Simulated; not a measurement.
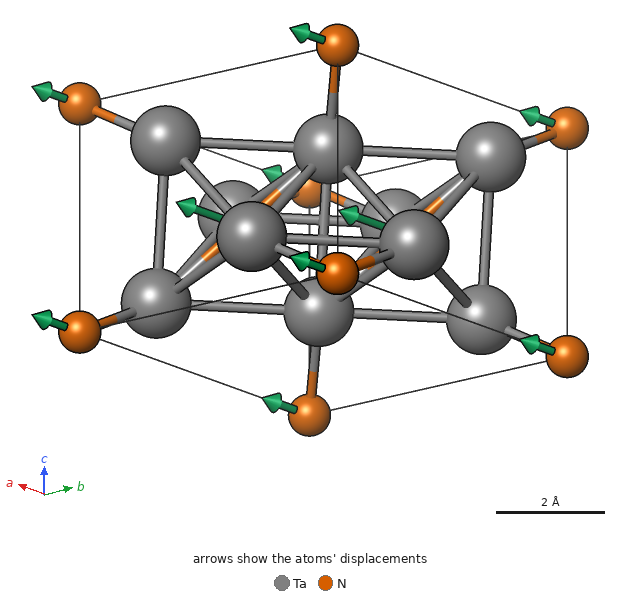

Normal modes of crystalline Ta₂N, space group P-31m (No. 162), at the zone centre. The optical levels lie at 114 (×2), 149 (×2), 154 (×2), 163 (×2), 165, 174 (×2), 177 (×2), 198, 243, 554 (×2), 599, 602 (×3), 610, 632 (×2) cm⁻¹. One mode is drawn. The green arrows give the relative displacements of the atoms. A ball-and-stick model of the cell of the calculation, seen from a free direction.

Level of theory: DFT PBEsol, scalar-relativistic, plane waves, PAW. Set-up: plane-wave cutoff 420 eV; k-point mesh 12 × 12 × 8; occupations fermi dirac; smearing width 0.15 eV; no spin polarisation.

The frequencies depend somewhat on the k-mesh and the smearing.

**To which level does it belong?**

The level at 554 cm⁻¹. This is the E_u mode (doubly degenerate; one member of the set is drawn), optical level 10 of 14, counted from below (close levels taken together), infrared-active by symmetry. The Ta atoms hardly move; it stretches short N–Ta bonds (2.15 Å); the kinetic energy is shared as N 95 %, Ta 5 %. In this calculation the crystal has no gap, so free carriers would screen its infrared response.

A run of the PBEsol phonon calculation behind this needed 25 min of wall time on 4 threads of Intel Xeon 6975P-C (Granite Rapids), with a peak memory of 7.6 GiB. Command: `dft run input.yaml --threads 4 --pin off --max-ram 12288MiB --backend cpu --events-out ev --progress --plain --runs-dir out`. The host was shared, and the program was a development build.
